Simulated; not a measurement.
Consider CaF₂.

Input

```
crystal:
  lattice:
    - [5.510436673, 0.0, 0.0]
    - [0.0, -5.510436673, 0.0]
    - [0.0, 0.0, -5.510436673]
  atoms:
    - { symbol: Ca, position: [0.0, 1.0, 1.0] }
    - { symbol: Ca, position: [0.5, 0.5, 1.0] }
    - { symbol: Ca, position: [0.5, 1.0, 0.5] }
    - { symbol: Ca, position: [0.0, 0.5, 0.5] }
    - { symbol: F, position: [0.25, 0.25, 0.1955578536] }
    - { symbol: F, position: [0.75, 0.75, 0.25] }
    - { symbol: F, position: [0.75, 0.25, 0.75] }
    - { symbol: F, position: [0.25, 0.75, 0.75] }
    - { symbol: F, position: [0.75, 0.75, 0.75] }
    - { symbol: F, position: [0.25, 0.25, 0.75] }
    - { symbol: F, position: [0.25, 0.75, 0.25] }
    - { symbol: F, position: [0.75, 0.25, 0.25] }
basis:
  ecutwfc: 420
kpoints:
  mp_grid: { grid: [4, 4, 4] }
hamiltonian:
  xc: pbe
scf:
  occupations: { method: gaussian, width: 0.05 }
output:
  forces: true
  stress: true
  eigenvalues: true
  write_density: true
  write_potential: true
  elf: true
  volumetric_format: npy
```

Run with:

```sh
dft run input.yaml --threads 1 --pin off --max-ram 2560MiB --backend cpu --events-out ev --progress --plain --runs-dir out
```

Below, planes, directions and counts refer to the conventional cell (a = 7.79 Å, b = 7.79 Å, c = 5.51 Å, α = 90.00°, β = 90.00°, γ = 90.00°).

Space group Cmm2; changed on purpose from its base cell (atom 5 (F) moved +0.300 A towards its neighbour atom 10 (F) at 2.755 A); not relaxed (largest force 1.4 eV/Å).

All numbers below come from DFT PBE, scalar-relativistic, plane waves, PAW.

**Predict the valence pseudo-density and electron localisation function between the atoms.**

Ca–F (2.39 Å): ρ is about 0.21 e/Å³ halfway; the ELF is about 0.05 at the midpoint; an ionic contact with no shared pair.

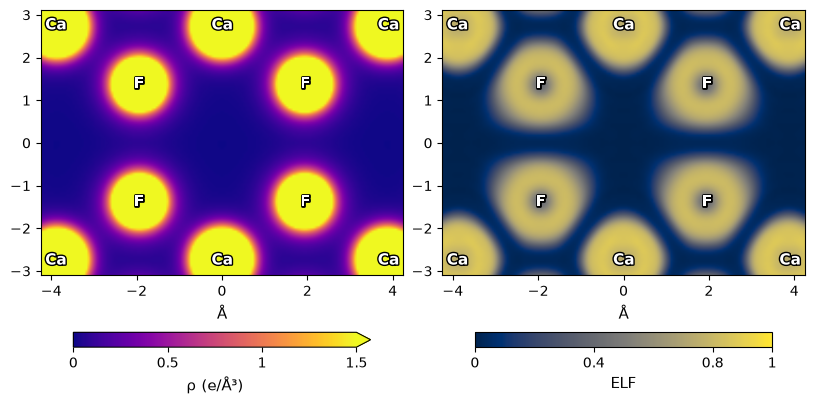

Computed valence pseudo-density and electron localisation function on the (010) plane of the conventional cell, in this order. 

In a PAW calculation such maps are meaningful between the atoms, not at the nuclei.

Cost: the PBE single point behind this (12 atoms in its input) took 22 s of wall time on one thread of AMD EPYC 7R43 (Zen 3), with a peak memory of 0.49 GiB. The host was shared, so the time is rough. The program was a development build.
